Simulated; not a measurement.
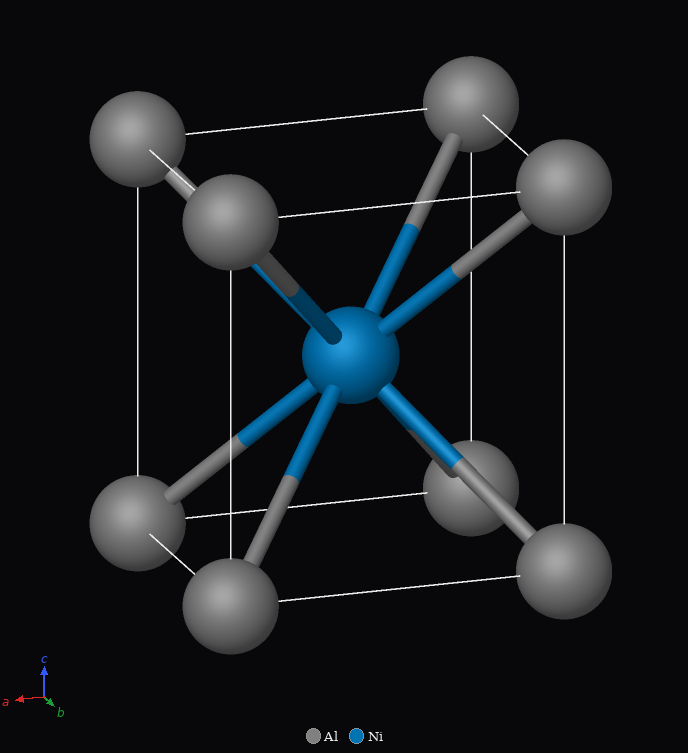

Drawn in the ball-and-stick manner and seen from a general direction. The parallelepiped is the simulation cell.

Input deck:
```yaml
crystal:
  lattice:
    - [2.042809807, -1.7363883359, 0.0]
    - [2.042809807, 1.7363883359, 0.0]
    - [0.0, 0.0, 2.9011416498]
  atoms:
    - { symbol: Al, position: [0.0, 0.0, 0.0] }
    - { symbol: Ni, position: [0.5, 0.5, 0.5] }
basis:
  ecutwfc: 420
kpoints:
  mp_grid: { grid: [20, 20, 20] }
hamiltonian:
  xc: pbe
scf:
  occupations: { method: gaussian, width: 0.15 }
output:
  forces: true
  stress: true
  eigenvalues: true
```
Run as:
```sh
dft run input.yaml --threads 1 --pin off --max-ram 2560MiB --backend cpu --events-out ev --progress --plain --runs-dir out
```

Method used: unnamed code, DFT PBE, scalar-relativistic, plane waves, PAW. It ran with an energy cutoff of 420 eV, 20×20×20 k-mesh, Gaussian smearing of 0.15 eV, no spin polarisation (a spin-restricted run, not always the ground state).

### Is the electronic structure metallic or gapped?

A metal: bands cross the Fermi level.

### What is the pressure at this volume?

The computed pressure is 41.1 GPa (compressed: it would expand). The stress isn't hydrostatic: its largest component is 67.2 GPa in size.

Origin of the cell: a structure listed in the Materials Project. The cell was then strained or its atoms displaced on purpose. The program was used for an electronic-structure calculation on it.

At this level of theory the cell isn't at rest (compressed, at 41 GPa), so its distances can differ from those at equilibrium, the more so the softer the solid.

Time and hardware: the PBE single point behind this (2 atoms in its input) took 14 s of wall time on one thread of AMD EPYC 7R43 (Zen 3), with a peak memory of 0.66 GiB. The host was shared, so the time is rough. The program was a development build.
